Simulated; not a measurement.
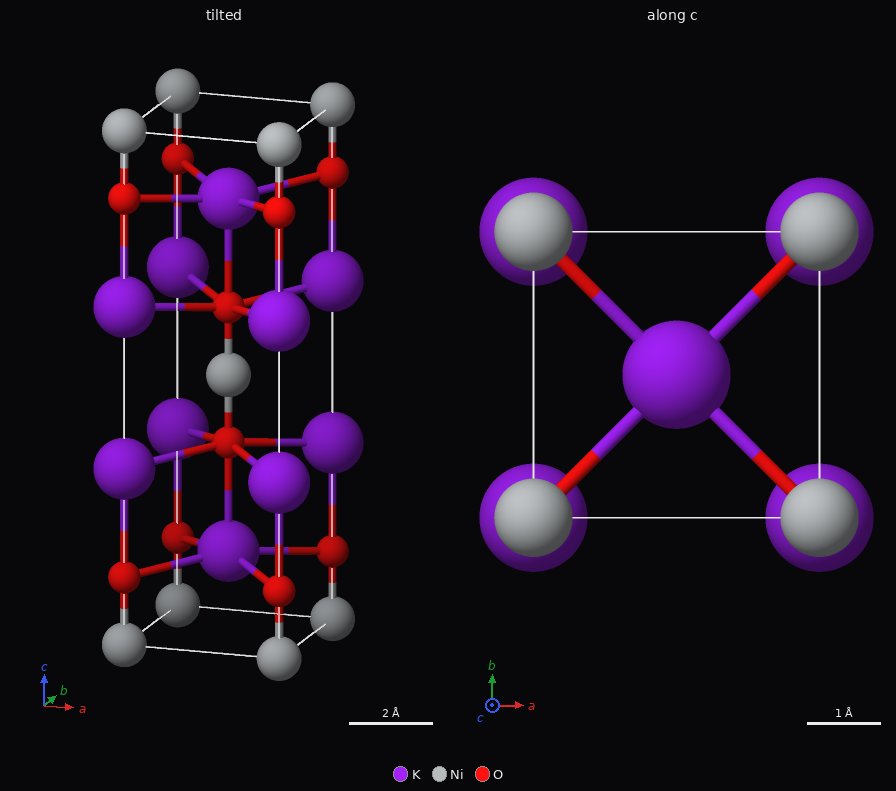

This ball-and-stick model is shown slightly off an axis and along the c axis. The box is the conventional unit cell; atoms on or close to its faces, edges and corners are drawn wherever they repeat.

The bonds drawn are K–O up to 3.42 Å, Ni–O up to 2.13 Å (cut-off distances).

**Determine the stoichiometry.**

K$_{2}$NiO$_{2}$. The cell holds 4 K, 2 Ni, 4 O, counting shared atoms by their share.

**State the lattice type.**

Body-centred tetragonal.

**Which atoms are bonded to K?**

Each K has five O in a distorted square pyramidal arrangement at about 2.7 to 2.8 Å.

**Describe the bonded network.**

With all bonds counted the structure is a three-dimensional framework. Leaving out the bonds to K, what remains is separate NiO2 groups.

Origin of the cell: a structure as deposited in the Crystallography Open Database. Earlier steps of the study may have refined or changed the cell and positions. It went into a calculation with the program.

A run of the PBE single point behind this (5 atoms in its input) took 5 s (wall time) on one thread of AMD EPYC 9R45 (Zen 5), with a peak memory of 0.52 GiB. The host was shared, so the time is rough. The program was a development build.
